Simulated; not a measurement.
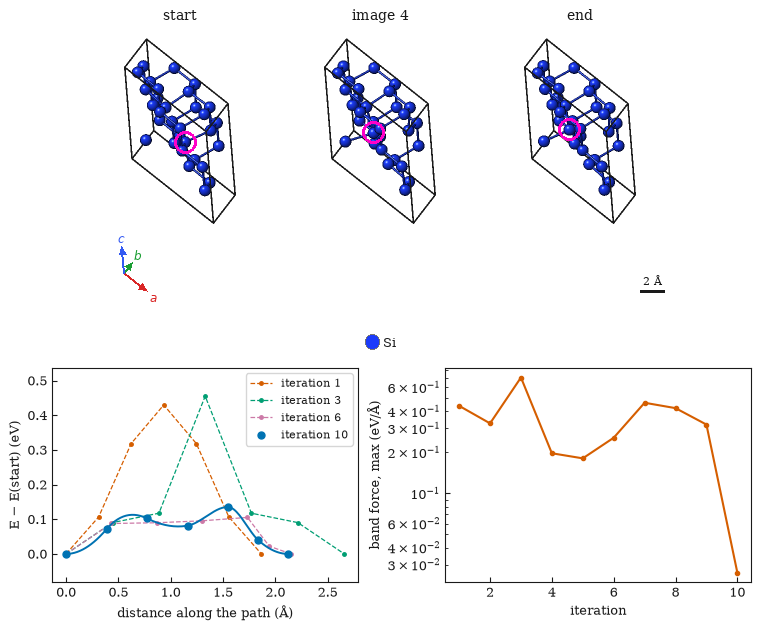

NEB run on a defect cell of composition Si (cell charge −2) (31 atoms in the cell). Images are numbered from 0 (start) to 6 (end). The plot follows the band through its iterations. A ball-and-stick model of the simulation cell (origin moved), seen slightly off an axis. The moving atom is ringed, with any periodic copies. Bonds to atoms that aren't drawn are left out.

Level of theory: DFT PBE, scalar-relativistic, plane waves, PAW. Run with plane-wave cutoff 420 eV; k-point mesh 2 × 2 × 2; Gaussian smearing 0.02 eV; 5 movable images; climbing image.

### How did the profile develop, and is the result final?

The run is converged, with reservations. The band converged in 10 iterations. The largest component of the band force went from 0.44 to 0.026 eV/Å. The climbing image converged on the top of the path. Its curvatures weren't checked. The first iteration put the highest image at 0.430 eV. The barrier is about 0.135 eV in both directions, with image 4 at the top; the ends have the same energy. The profile has 2 maxima (images 2, 4) with a dip at image 3 (+0.082 eV), so the process runs in steps.

Limits of the set-up: the cell is charged, on a uniform background, and energies carry no finite-size correction.

The PBE path search behind this (31 atoms in its input) took 7.5 min of wall time on 8 threads of Intel Xeon at 2.5 GHz (Skylake/Cascade Lake), with a peak memory of 3.7 GiB. Command: `dft run input.yaml --threads 8 --pin off --max-ram 20480MiB --backend cpu --events-out ev --progress --plain --runs-dir out`. The host was shared, so the time is rough. The program was a development build.
